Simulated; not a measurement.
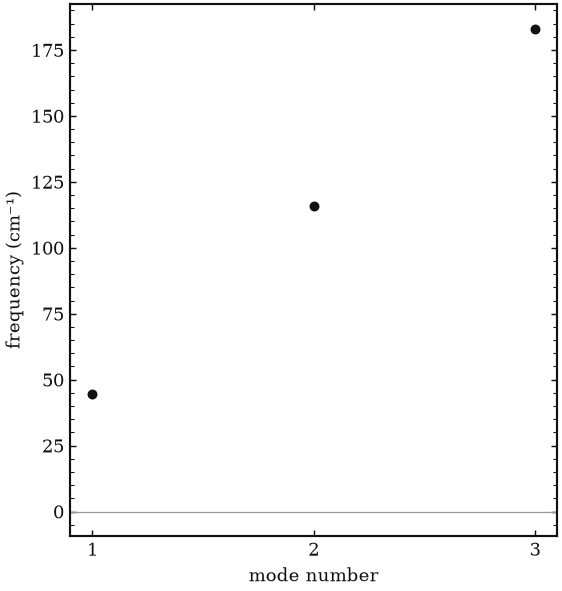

Plotted: zone-centre optical phonon frequencies (the three acoustic modes are left out) for Ga, space group Cmcm (No. 63).

Starting cell:
```xyz
2
Lattice="1.3778 -3.9950 0.0000 1.3778 3.9950 0.0000 0.0000 0.0000 3.3304" Properties=species:S:1:pos:R:3 pbc="T T T"
Ga    1.3778   -2.9258    0.8326
Ga    1.3778    2.9258    2.4978
```

Method: harmonic phonon frequencies at the zone centre with atoms at rest in the given cell, without the long-range term of polar modes, the three translations left out, imaginary frequencies are negative; plane waves with PAW datasets, Γ-centred k mesh. Level: PBEsol, no spin polarisation.

- wave cutoff: 420 eV
- k mesh: 16×16×14
- occupations: Fermi–Dirac
- smearing width: 0.15 eV
- volume relative to the relaxed cell: 1.02
- phonon method: linear response

Question: Are there unstable modes?

Answer: No frequency is imaginary, so the structure is stable to these displacements (zone-boundary modes weren't tested here).

Question: What is the highest frequency?

Answer: The highest mode lies at 183.1 cm⁻¹.

Keep in mind: metal sensitive to the k mesh.

The computed values:

```csv
frequency (cm⁻¹)
44.7
115.8
183.1
```

The PBEsol phonon run behind this took 2 min of wall time on one thread of Arm Neoverse V2, with a peak memory of 1.4 GiB. Launch command: `dft run input.yaml --threads 1 --pin off --max-ram 3072MiB --backend cpu --events-out ev --progress --plain --runs-dir out`. The host was shared, and the program was a development build.
